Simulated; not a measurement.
System: TePtSe, space group P3m1 (No. 156).

The cell holds 3 atoms.

Calculation: volume and cell lengths of one structure relaxed by several density functionals; plane waves with PAW datasets, Γ-centred k mesh. All runs: no spin polarisation.

occupations Gaussian; smearing width 0.1 eV.

The space group named is that of the starting cell.

Describe the result: the volume by functional. The cases: PBE; PBEsol; PBE+D3(BJ).

PBE+D3(BJ) gives 21.82 Å³/atom, PBEsol 21.86 Å³/atom and PBE 23.56 Å³/atom.

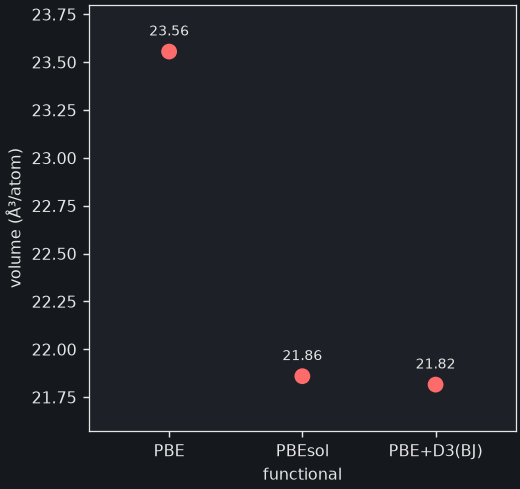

Timing: of two of the runs behind this (inputs of 3 atoms), the shorter took 2.1 min of wall time and the longer 2.9 min, on one thread (processor not recorded). The program was a development build.
